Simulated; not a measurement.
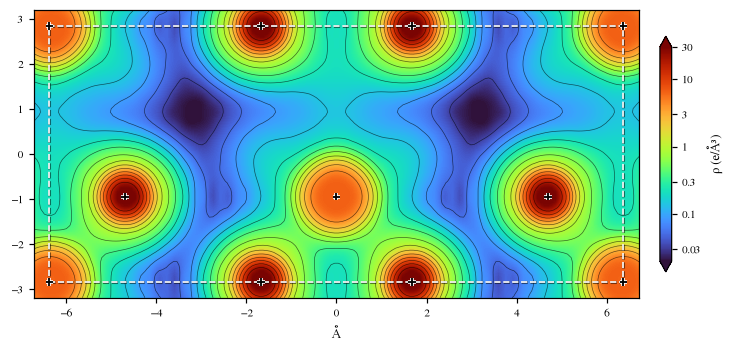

The valence charge density (pseudo) on a plane through atoms (crosses mark nuclei in the plane).

Method: DFT PBE+D3(BJ), scalar-relativistic, plane waves, PAW.

Candidates:
A. MgO (slab), a = 3.29 Å, b = 3.29 Å, c = 28.00 Å, α = 90.00°, β = 90.00°, γ = 120.00°. 
B. MoSe2, a = 3.28 Å, b = 3.28 Å, c = 12.73 Å, α = 90.00°, β = 90.00°, γ = 120.00°. Space group P6₃/mmc; computed without spin polarisation.

Which system is this?

Answer. Candidate B: MoSe2 on the (110) plane of the conventional cell, which holds Mo and Se. Mo–Se (2.53 Å): ρ at the midpoint is about 0.53 e/Å³.

Of two timed runs behind this (PBE+D3(BJ) cell relaxation), the shorter needed 18 s of wall time and the longer 45 s, on 1 to 2 threads of Intel Xeon 6975P-C (Granite Rapids) or Intel Xeon at 2.5 GHz (Skylake/Cascade Lake). Shared hosts; development build.
